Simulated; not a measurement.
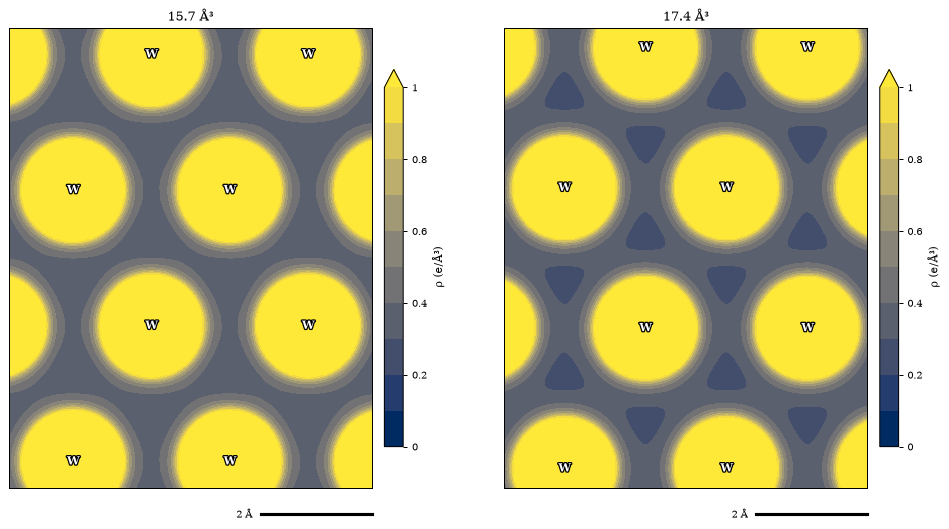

W. The valence pseudo-density of cells scaled evenly to different volumes (given per atom above each panel), on the (001) plane of each (indices in the axes of the cell below), at one length scale and on one colour scale.

All numbers below come from Kohn-Sham DFT of a periodic cell, LDA, built-in PAW.

In a PAW calculation such maps are meaningful between the atoms, not at the nuclei.

The largest cell:

```xyz
1
Lattice="0.0000 2.0567 2.0567 2.0567 0.0000 2.0567 2.0567 2.0567 0.0000" Properties=species:S:1:pos:R:3 pbc="T T T"
W     0.0000    0.0000    0.0000
```

| volume (Å³/atom) | W–W contact in the plane (Å) | ρ at its midpoint (e/Å³) | pressure (GPa) | 
| --- | --- | --- | --- |
| 15.73 | 2.812 | 0.373 | −0.2 | 
| 16.73 | 2.871 | ? | ? | 
| 17.40 | 2.909 | 0.324 | −26.5 | 

Q: What values belong in the row with question marks?

A: Over the known rows ln ρ falls by 1.45 per Å of W–W distance (the line through the two), which gives 0.342 e/Å³ at 2.871 Å; the calculation gives 0.343 e/Å³. For the pressure, a straight line in volume between the neighbouring rows gives −15.9 GPa; the calculation gives −17.7, lower because pressure rises ever faster on compression.

Timing: 3 timed runs behind this (LDA single point) needed 0.59 to 0.64 s of wall time each, on 2 threads of AMD EPYC 7R43 (Zen 3). Launch command: `dft run input.yaml --threads 2 --pin off --max-ram 5632MiB --backend cpu --events-out ev --progress --plain --runs-dir out`. The hosts were shared, and the program was a development build.
